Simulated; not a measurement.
**Run report: HfB2, band-structure calculation**

HfB2 (P6/mmm, 3 atoms in the cell), computed with DFT, PBEsol, all-electron LAPW, scalar-relativistic, no spin polarisation.

The structure derives from an entry of the Crystallography Open Database. It belongs to a series of runs on one base structure; here: equal xx and yy strain of +2 %.

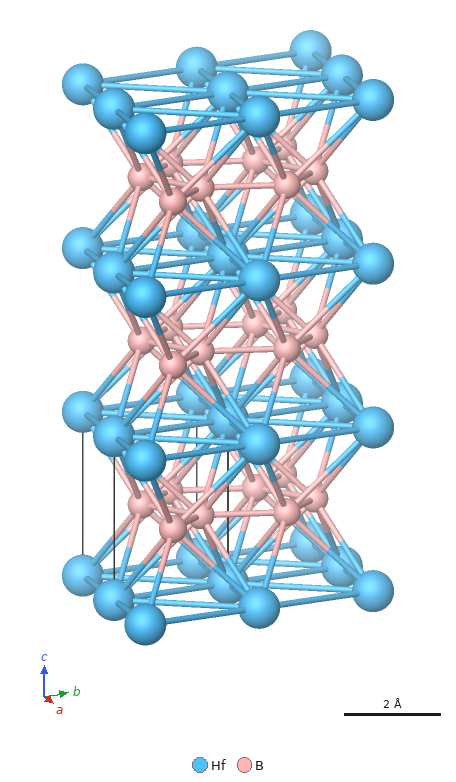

The structure as given in the input (ball-and-stick view of the cell of the calculation, repeated 2 × 2 × 3, seen slightly off an axis).

### Results in brief

```csv
quantity,value
outcome,converged
space group (tolerance 0.01 Å),P6/mmm (191)
electrons in bands,52
free energy,−411475.9904 eV
Fermi energy,20.058 eV
pressure,−13.65 GPa
electronic character,metal
largest force (length of the vector),under 0.001 eV/Å
hardware,"1 thread of Intel Xeon (Sapphire Rapids), 64 GiB of memory available, shared host"
wall time,32 s
peak memory,0.6 GiB
```

Spin–orbit coupling is left out, which matters for Hf. The cell is under a tension of 13.7 GPa at this level, so it is not at its volume of zero pressure.

### Input
```yaml
crystal:
  lattice:
    - [3.2028001025, 0.0, 0.0]
    - [-1.6014000513, 2.773706252, 0.0]
    - [0.0, 0.0, 3.48]
  atoms:
    - { symbol: Hf, position: [0.0, 0.0, 0.0] }
    - { symbol: B, position: [0.3333333333, 0.6666666667, 0.5] }
    - { symbol: B, position: [0.6666666667, 0.3333333333, 0.5] }
kpoints:
  mp_grid: { grid: [13, 13, 11] }
  band_path:
    path:
      - [0.0, 0.0, 0.0]
      - [0.5, 0.0, 0.0]
      - [0.3333333333, 0.3333333333, 0.0]
      - [0.0, 0.0, 0.0]
      - [0.0, 0.0, 0.5]
      - [0.5, 0.0, 0.5]
      - [0.3333333333, 0.3333333333, 0.5]
      - [0.0, 0.0, 0.5]
      - [0.5, 0.0, 0.5]
    npoints: 5
scf:
  occupations: { method: fermi_dirac, width: 0.05 }
hamiltonian:
  xc: pbesol
  pseudopotentials: { kind: all_electron, lapw: { basis_error: 0.0005 } }
output:
  forces: true
  stress: true
  eigenvalues: true
```

Run as:
```bash
dft run input.yaml --threads 1 --pin off --max-ram 6144MiB --backend cpu --events-out ev --progress --plain --runs-dir out
```

### The program's output
```
LAPW: plane waves up to 8.922 Å⁻¹, error target 5.0e-4 eV per atom; small_component_spin mean_spin; B in spheres of 0.925 Å, 5 of its electrons in bands, Dirac shells []; Hf in spheres of 1.409 Å, 42 of its electrons in bands, Dirac shells [] (how accurate: hamiltonian.pseudopotentials.lapw.basis_error, Limitations)
Engine: dft, x86_64-unknown-linux-gnu
Pseudopotentials: kind: all_electron
Pseudopotential: Hf, LAPW, valence charge 42, lapw/all_electron/scalar/gaussian/Hf, Koelling and Harmon's equation, gaussian nucleus
Pseudopotential: B, LAPW, valence charge 5, lapw/all_electron/scalar/gaussian/B, Koelling and Harmon's equation, gaussian nucleus
Functional definition: PBEsol
  exchange = pbesol_x
  correlation = pbesol_c
Crystal: 3 atoms, lattice volume = 30.915 Å³
Basis set: ecut = 303.2647005728288 eV, 363 PW (Γ), exchange–correlation at level 2
Bands: 32, of which v1, the nominal top of the filled ones, is band 26 counted from 1 (25 counted from 0)
Symmetry: 24 space group operations
Space group: P6/mmm (ITA 191), of the structure as read, at distance tolerance 3.1e-5 Å
k-points: 126 of 1859
Non-local potential: Hf, projectors of the file, none
Non-local potential: B, projectors of the file, none
Initial density: superposition of atomic densities (chi_scale 0.1, normalization cell, long waves kept (reshape's long-wave potential 0.00 eV rms))
Initial wavefunctions: plane waves of lowest kinetic energy (no species holds an atomic orbital)
Functional: x = pbesol(κ = 0.804, μ = 0.12345679012345678), c = pbesol(β = 0.046)
iter 1 solved again at ethr=5.52e-3 eV; its pass at ethr=1.00e-1 eV (dr2=2.87e0 eV) is discarded
SCF iter   1: F=—  HF=-411477.186328 eV  |F-HF|=—  |Δ(HF+E_count)|=         —  Δρ=6.96e-2  dr2=2.87e0  ethr=5.52e-3  ⟨swp⟩=2.0  Hψ=25008  notcnv=0
preconditioner: auto → Kerker (q_TF=auto, 2.975 Å⁻¹)  [metal: Δε(μ)=0.068 eV  Ē_g=17.404 eV  σ=0.050 eV  W_gap=0.31  n_scr=20 (ndim 8)  ℏωp=36.6 eV  f_vac=0.000  D(μ)=0.32/eV (n_scr^D=0)]
SCF iter   2: F=—  HF=-411476.255369 eV  |F-HF|=—  |Δ(HF+E_count)|=   9.31e-1  Δρ=3.55e-2  dr2=7.62e-1  ethr=5.52e-3  ⟨swp⟩=2.6  Hψ=11587  notcnv=0
SCF iter   3: F=—  HF=-411476.116880 eV  |F-HF|=—  |Δ(HF+E_count)|=   1.38e-1  Δρ=2.11e-2  dr2=2.84e-1  ethr=1.47e-3  ⟨swp⟩=2.0  Hψ=11584  notcnv=0
SCF iter   4: F=—  HF=-411476.002740 eV  |F-HF|=—  |Δ(HF+E_count)|=   1.14e-1  Δρ=1.05e-2  dr2=6.80e-2  ethr=5.46e-4  ⟨swp⟩=2.0  Hψ=12166  notcnv=0
iter 5 solved again at ethr=6.22e-6 eV; its pass at ethr=1.31e-4 eV (dr2=3.24e-3 eV) is discarded
SCF iter   5: F=—  HF=-411475.990533 eV  |F-HF|=—  |Δ(HF+E_count)|=         —  Δρ=2.51e-3  dr2=3.23e-3  ethr=6.22e-6  ⟨swp⟩=2.0  Hψ=20198  notcnv=0
the basis was enlarged: its passes take 278.5 KiB over the memory plan, 1 of 1 planned eigensolver slots
SCF iter   6: F=—  HF=-411475.990404 eV  |F-HF|=—  |Δ(HF+E_count)|=   1.29e-4  Δρ=9.83e-4  dr2=3.97e-4  ethr=6.21e-6  ⟨swp⟩=2.0  Hψ=11482  notcnv=0
SCF iter   7: F=—  HF=-411475.990377 eV  |F-HF|=—  |Δ(HF+E_count)|=   2.77e-5  Δρ=1.63e-4  dr2=8.25e-6  ethr=7.63e-7  ⟨swp⟩=2.0  Hψ=11482  notcnv=0
SCF iter   8: F=—  HF=-411475.990375 eV  |F-HF|=—  |Δ(HF+E_count)|=   1.53e-6  Δρ=4.99e-5  dr2=5.10e-7  ethr=1.59e-8  ⟨swp⟩=2.7  Hψ=11598  notcnv=0
SCF iter   9: F=-411475.990375 eV  HF=-411475.990375 eV  |F-HF|=5.70e-9  |Δ(HF+E_count)|=   3.15e-8  Δρ=9.99e-6  dr2=2.35e-8  ethr=9.81e-10  ⟨swp⟩=2.0  Hψ=11482  notcnv=0
SCF 1 converged in 9 iterations: F = -411475.990375 eV  dr2 = 2.35e-8
NSCF: frozen V_eff on 41 k-points
SCF converged after 9 iterations
Free energy (F): -411475.990375 eV
Harris-Foulkes:  -411475.990375 eV  (|F-HF|=5.70e-9)
Internal energy: -411475.988443 eV  (E = F + TS)
E sigma→0 (E₀):  -411475.989409 eV
Entropy (-TS):   -0.001932 eV (-0.644 meV/atom)
Fermi energy:    20.057578 eV
--- Per-component energies (eV) ---
  E_band       = -4430.210010
  E_kinetic    = 457635.491980
  E_xc         = -8507.522512
  E_electrostatic = -860603.957911  (all electrons and nuclei)
  E_smearing   = -0.001932  (= −TS)
  E_closure    = 0.000000  (closes the sum)
  E_atoms      = -411450.748255  (free atoms, spherical and without spin; not in F)
  Σ components = -411475.990375   (vs F -411475.990375, Δ=0.00e0)
  Basis errors (estimates in eV, not in F): energy 2.1e-4 per atom: plane waves 1.9e-4 (9.9e-5 summed), levels above the bands 1.4e-43, relativity 1.2e-8, radial functions 2.6e-5, core shells 4.5e-8; eigenvalues (radial functions only) 1.4e-6; not estimated: angular momenta, meshes, grids; target (lapw.basis_error) 5.0e-4; muffin-tin radii B 0.925 Å, Hf 1.409 Å
--- Forces (eV/Å), atoms counted from 1 ---
  atom   1  Hf     0.00000000     0.00000000     0.00000000
  atom   2  B      0.00000000    -0.00000000     0.00000000
  atom   3  B      0.00000000     0.00000000     0.00000000
  max |Σ_I F_I| component: 3.70e-17 eV/Å
--- Stress (GPa, compression-positive) ---
      -15.770831       0.000000       0.000000
        0.000000     -15.770831       0.000000
        0.000000       0.000000      -9.409393
  P = ⅓ Tr σ = -13.6504 GPa (-136.504 kbar)
--- Band table (eV; the first three rows and the last of 126) ---
  k-point 0: bands = ["-353.0843", "-353.0589", "-353.0589", "-181.1590", "-181.1546", "-181.1546", "-181.1331", "-181.1331", "-152.6892", "-152.6807", "-41.8886", "-10.7173", "-10.3133", "-10.3133", "6.4814", "8.1200", "8.1377", "8.1444", "8.1444", "8.1495", "8.1495", "8.2311", "17.0016", "17.0016", "17.1075", "17.4121", "23.7305", "23.7305", "24.4763", "24.5524", "24.5524", "24.6708"]
  k-point 1: bands = ["-353.0843", "-353.0589", "-353.0589", "-181.1590", "-181.1546", "-181.1546", "-181.1331", "-181.1331", "-152.6892", "-152.6807", "-41.8881", "-10.7388", "-10.3117", "-10.3117", "6.6088", "8.1187", "8.1377", "8.1460", "8.1460", "8.1479", "8.1479", "8.2311", "16.0902", "17.0869", "17.0869", "18.3782", "22.8043", "22.8043", "24.2675", "24.2675", "24.4956", "25.7962"]
  k-point 2: bands = ["-353.0843", "-353.0589", "-353.0589", "-181.1590", "-181.1546", "-181.1546", "-181.1331", "-181.1331", "-152.6892", "-152.6807", "-41.8866", "-10.7958", "-10.3073", "-10.3073", "6.9751", "8.1160", "8.1377", "8.1437", "8.1437", "8.1505", "8.1505", "8.2311", "14.8970", "17.3380", "17.3380", "19.4585", "21.7498", "21.7498", "23.5361", "23.5361", "24.5510", "27.1563"]
  k-point 125: bands = ["-353.0843", "-353.0589", "-353.0589", "-181.1590", "-181.1546", "-181.1546", "-181.1331", "-181.1331", "-152.6853", "-152.6845", "-41.8402", "-10.8156", "-10.7623", "-10.6703", "8.1259", "8.1326", "8.1406", "8.1449", "8.1467", "8.1634", "8.2081", "10.6927", "11.4287", "14.5707", "16.7177", "16.7781", "24.3906", "24.9675", "26.1394", "26.3910", "27.0170", "27.1584"]
```

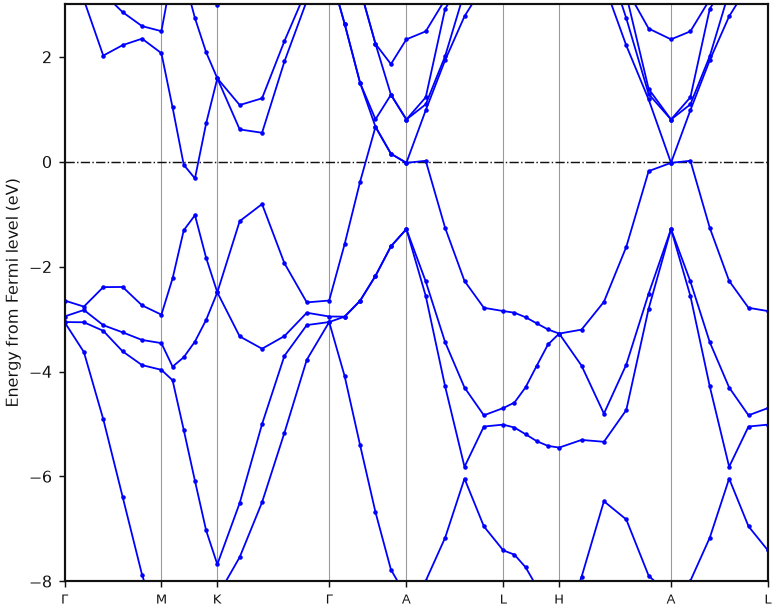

Band structure along Γ–M–K–Γ–A–L–H–A–L, with energies from the Fermi level. Bands cross the Fermi level: a metal at this level of theory.
